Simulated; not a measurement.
Consider C (slab).

Input file:

```
crystal:
  lattice:
    - [7.3951485247, 0.0, 0.0]
    - [-3.6975742623, 6.4043864871, 0.0]
    - [0.0, 0.0, 18.2821100066]
  atoms:
    - { symbol: C, position: [0.5555555556, 0.4444444444, 0.4375862522] }
    - { symbol: C, position: [0.555710912, 0.7778882122, 0.4377161727] }
    - { symbol: C, position: [0.5557113323, 0.1111823949, 0.4377308307] }
    - { symbol: C, position: [0.8889660975, 0.4444091556, 0.4377639271] }
    - { symbol: C, position: [0.8889857087, 0.7778727352, 0.437714753] }
    - { symbol: C, position: [0.8889666959, 0.1111460082, 0.436798163] }
    - { symbol: C, position: [0.2222169438, 0.4443215651, 0.4372914243] }
    - { symbol: C, position: [0.2222152491, 0.7777501614, 0.4380452722] }
    - { symbol: C, position: [0.2222099564, 0.1112542366, 0.4372455823] }
    - { symbol: C, position: [0.4443856916, 0.2222367881, 0.4375445478] }
    - { symbol: C, position: [0.4443908843, 0.5555047701, 0.4375692871] }
    - { symbol: C, position: [0.4445426195, 0.8889468425, 0.437934277] }
    - { symbol: C, position: [0.7778774939, 0.2221414978, 0.4373612579] }
    - { symbol: C, position: [0.7778686782, 0.5555754014, 0.4377811246] }
    - { symbol: C, position: [0.7778951324, 0.8890796834, 0.4373133125] }
    - { symbol: C, position: [0.1111072928, 0.2222296991, 0.4367091997] }
    - { symbol: C, position: [0.1110973359, 0.5554749652, 0.437846937] }
    - { symbol: C, position: [0.1111323954, 0.8889557142, 0.4377921208] }
basis:
  ecutwfc: 420
kpoints:
  mp_grid: { grid: [3, 3, 1] }
hamiltonian:
  xc: pbe
  dispersion: d3bj
scf:
  occupations: { method: gaussian, width: 0.05 }
output:
  forces: true
  eigenvalues: true
  write_density: true
  volumetric_format: npy
efield:
  axis: 3
  dipole_correction: true
  ramp_width: 0.04
```

Run with:

```sh
dft run input.yaml --threads 2 --pin off --max-ram 6144MiB --backend cpu --events-out ev --progress --plain --runs-dir out
```

Method: DFT PBE+D3(BJ), scalar-relativistic, plane waves, PAW.

What can the converged valence pseudo-density tell about the bonding?

C–C (1.42 Å): the density is about 2 e/Å³ at the midpoint.

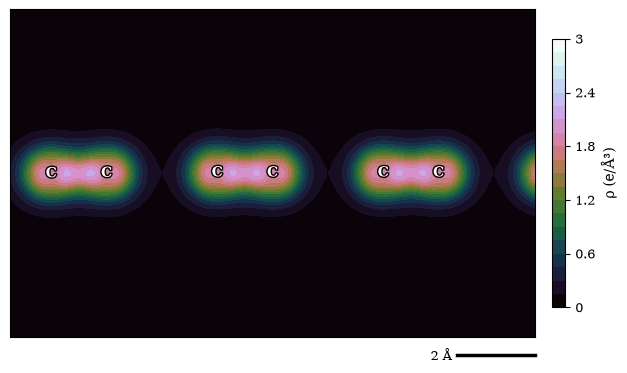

Computed valence pseudo-density on the (110) plane of the calculation cell, a cut from vacuum to vacuum. 

Cost: the PBE+D3(BJ) single point behind this (18 atoms in its input) took 14 s of wall time on 2 threads of Arm Neoverse V1, with a peak memory of 0.86 GiB. The host was shared with other jobs. The program was a development build.
